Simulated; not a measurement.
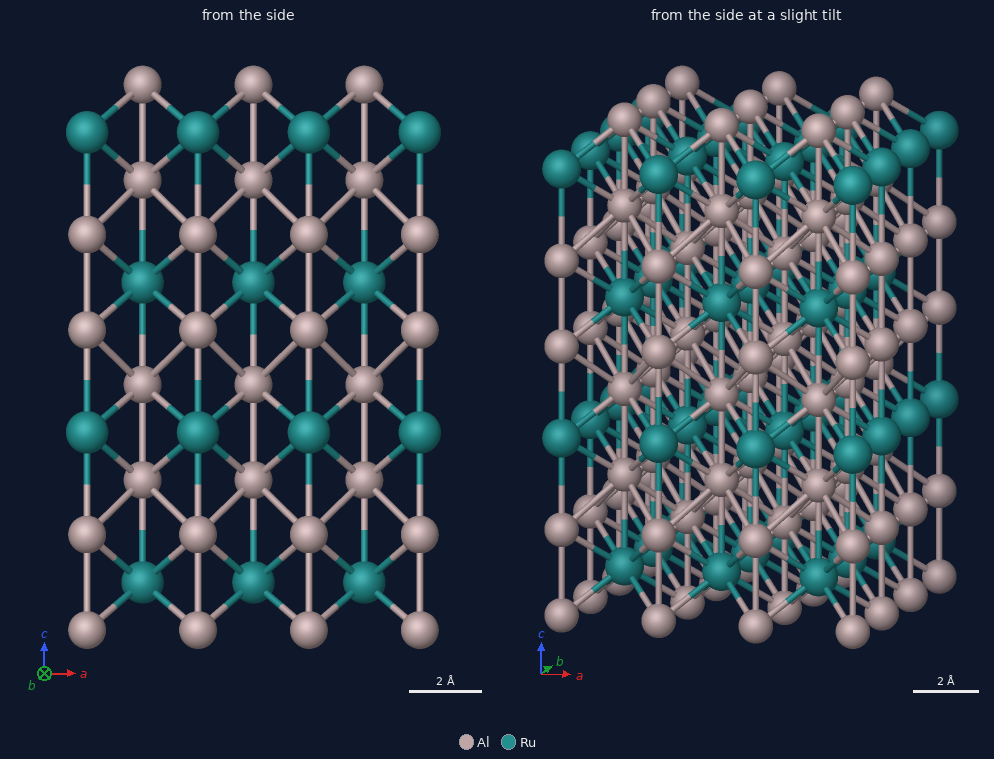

A ball-and-stick picture of a periodic slab, seen from the side and from the side at a slight tilt. The surface normal points up in side views; the vacuum is left out. 3×3 cells are drawn in the plane, with atoms at the edges repeated.

The cell holds 8 Al, 4 Ru.

Question: Which atoms form the outer planes?

Answer: The top face ends in Al, the bottom face in Al. The two faces are alike.

Question: What is the slab's thickness, atom centre to atom centre?

Answer: About 15 Å from the lowest to the highest atom.

Question: What is the order of the atomic planes, starting from the top?

Answer: Twelve planes: Al / Ru / Al / Al / Ru / Al / Al / Ru / Al / Al / Ru / Al.

Its origin is a structure listed in the Materials Project. The crystal was then opened or pressed together across a cut. It was run through an electronic-structure code as a DFT input.

Cost: the r2SCAN single point behind this (12 atoms in its input) took 38 s on 2 threads of virtual AMD Turin (Zen 5), with a peak memory of 1.3 GiB. The host was shared, so the time is rough. The program was a development build.
